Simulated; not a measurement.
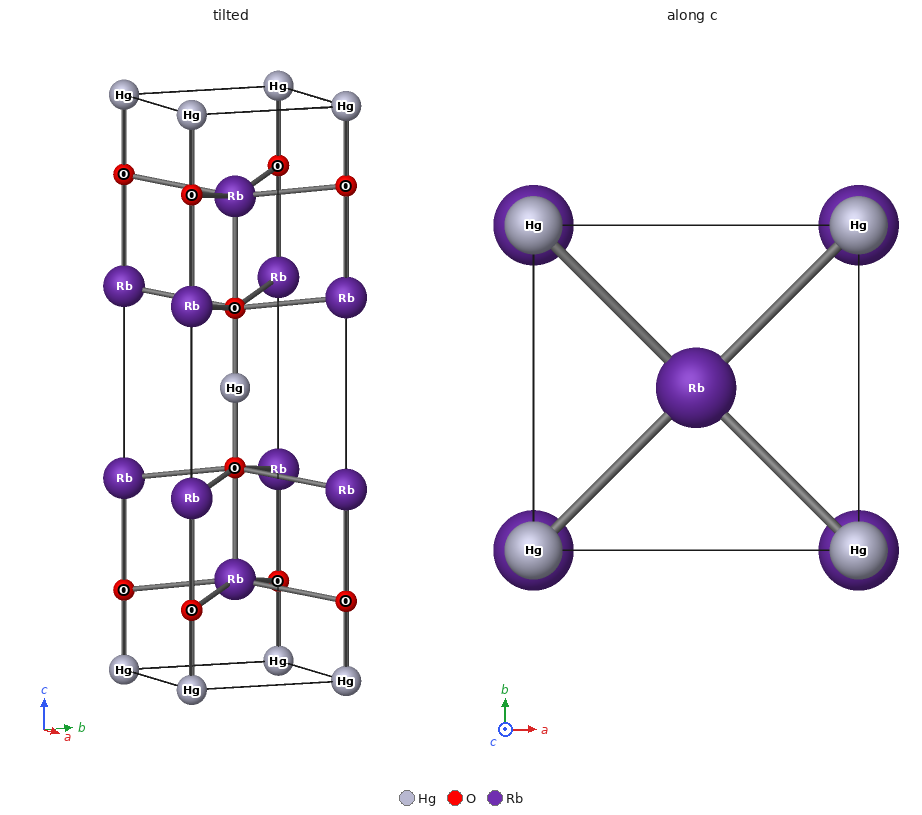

View slightly off an axis and along the c axis, drawn as a ball-and-stick model. One conventional unit cell is framed, with atoms on its boundary repeated. Cell: a = 4.14 Å, b = 4.14 Å, c = 14.23 Å, α = 90.00°, β = 90.00°, γ = 90.00°.

Origin: a structure as deposited in the Crystallography Open Database, scaled to 99.9 % of the listed volume; unrelaxed. A calculation with the program used it as input.

Notes on the structure:

Answer. Its composition is Rb2HgO2. Space group I4/mmm (No. 139), lattice body-centred tetragonal. Content of the cell: 4 Rb, 2 Hg, 4 O (Z = 2). About every Hg there are two O in a linear arrangement at about 2.0 Å. The O atoms are each bonded to five Rb and one Hg in a distorted octahedral arrangement (about 2.8 to 3.0 Å to Rb, 2.0 Å to Hg). The coordination shell of Rb holds five O in a distorted square pyramidal arrangement at about 2.8 to 3.0 Å. With all bonds counted the structure is a three-dimensional framework. Leaving out the bonds to Rb, what remains is separate HgO2 groups.

The numbers come from DFT, PAW plane waves, r2SCAN, using E_cut = 500 eV, k-points about 0.24 Å⁻¹ apart, Gaussian smearing of 0.024 eV, no spin polarisation.

Predict the gap.

Answer. A semiconductor at this level, with a gap of 2.58 eV on the k-mesh.

State the Bader charges by element.

Answer. Rb +0.83 e; Hg +0.64 e; O -1.15 e.

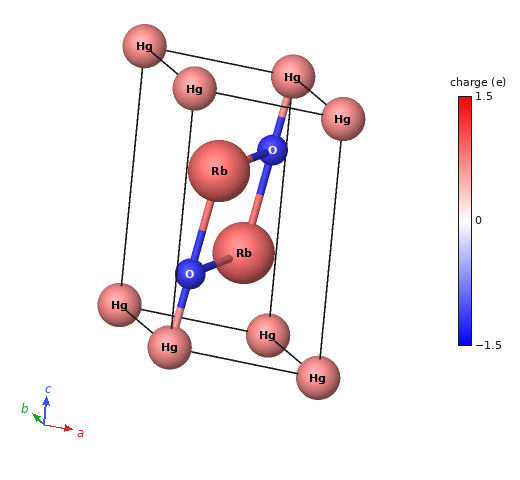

The atoms coloured by those charges. The run's cell of 5 atoms is drawn in a reduced setting, so axes and origin can differ from the first picture.

Can this geometry be taken as optimised?

Answer. No. The largest force is 0.17 eV/Å, on O. The pressure is -0.2 GPa. The stress isn't hydrostatic: its largest component is 0.6 GPa in size.

Timing: the run behind this (5 atoms in its input) took 84 s of wall time on one thread (processor not recorded). The program was a development build.
